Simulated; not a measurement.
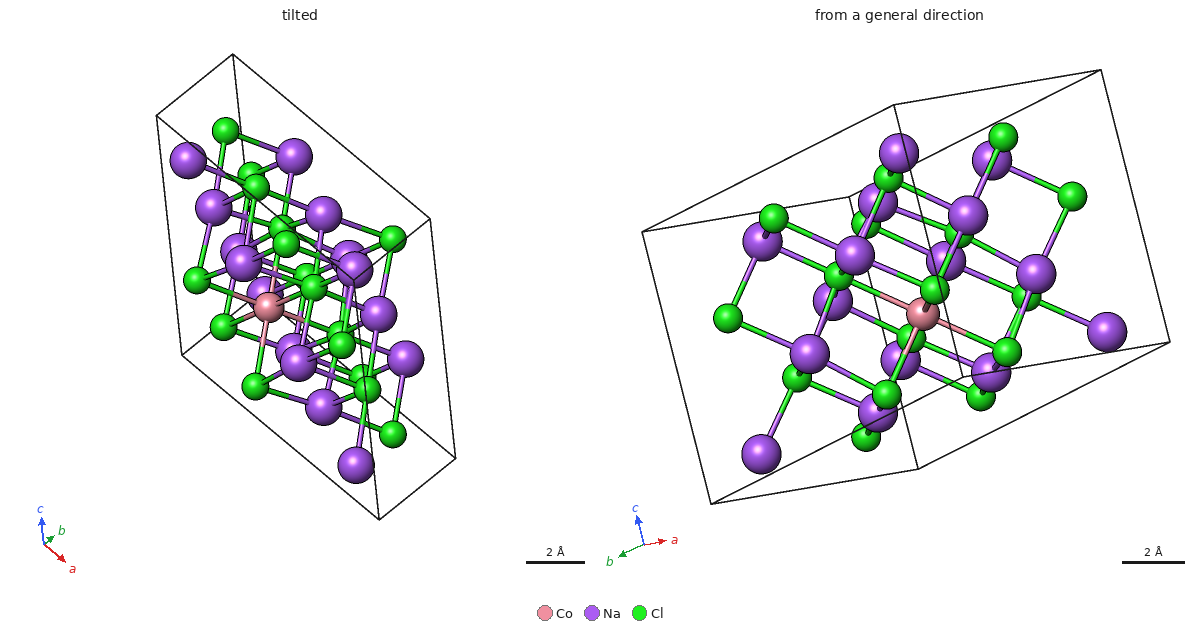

Ball-and-stick representation of a periodic structure, projected slightly off an axis and from a general direction. The parallelepiped is the supercell. The host is NaCl, in a cell of 32 sites, and the cell carries a charge of -1.

Question: Which defect is modelled here, and what are its neighbours?

Answer: Cobalt on a sodium site (a substitutional impurity). It is bonded to six Cl in an octahedral arrangement at about 3.0 Å.

The calculation: DFT PBE, scalar-relativistic, plane waves, PAW, with cutoff 420 eV, k-point mesh 2×2×2, Gaussian smearing of 0.01 eV, collinear spins.

Question: Does a spin moment come with the defect?

Answer: Yes, a net moment of 3.0 μB per cell in this solution.

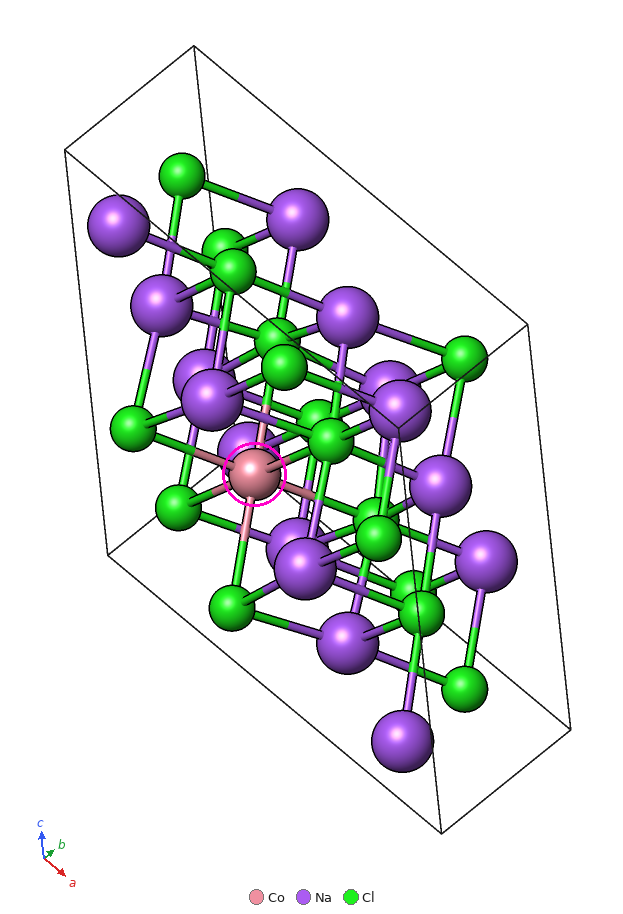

The same cell with a ring at the defect's site.

The atoms were relaxed in the host's cell with DFT PBE, scalar-relativistic, plane waves, PAW.

Timing: the PBE relaxation behind this (32 atoms in its input) took 3 min (wall time) on 4 threads of Arm Neoverse V1, with a peak memory of 2.4 GiB. The machine was shared, and the program was a development build.
